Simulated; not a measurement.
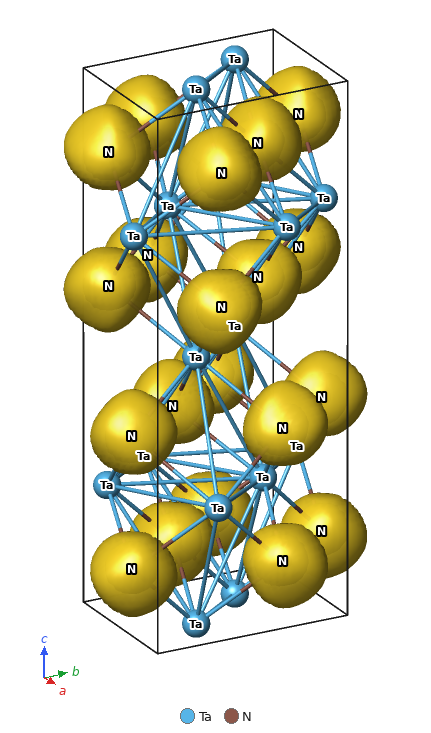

Figure 1: Ta5N6. Isosurface of the ELF at 0.75 (yellow), seen slightly off an axis. Only the valence region is drawn (cores and ρ < 0.01 e/Å³ removed). Sticks mark near contacts.

Space group P6₃/mcm; not relaxed (largest force 0.8 eV/Å).

Theory: DFT PBEsol, scalar-relativistic, plane waves, PAW.

Describe the localisation domains.

Answer. The surface consists of twelve regions wrapped around N (the valence shell of each), counted in one cell of 22 atoms. Regions shared between cells count once. Profiles from the grid: Ta–N (2.14 Å): the ELF peaks at about 0.80 in the valence shell of N, 0.6 Å from its nucleus, and is about 0.20 at the midpoint: no localised pair shows between them. Ta–Ta (2.87 Å): the ELF is about 0.30 at the midpoint.

Does the calculation make it a metal, or give it a gap?

Answer. It has no gap at the Fermi level in this calculation; for some compounds with open d or f shells that is a failure of the functional, or of the magnetic order tried, and not a property.

Time and hardware: the PBEsol single point behind this (22 atoms in its input) took 58 s on 4 threads of AMD EPYC (Zen 3), with a peak memory of 1.6 GiB. Command: `dft run input.yaml --threads 4 --pin off --max-ram 10240MiB --backend cpu --events-out ev --progress --plain --runs-dir out`. The host was shared, and the program was a development build.
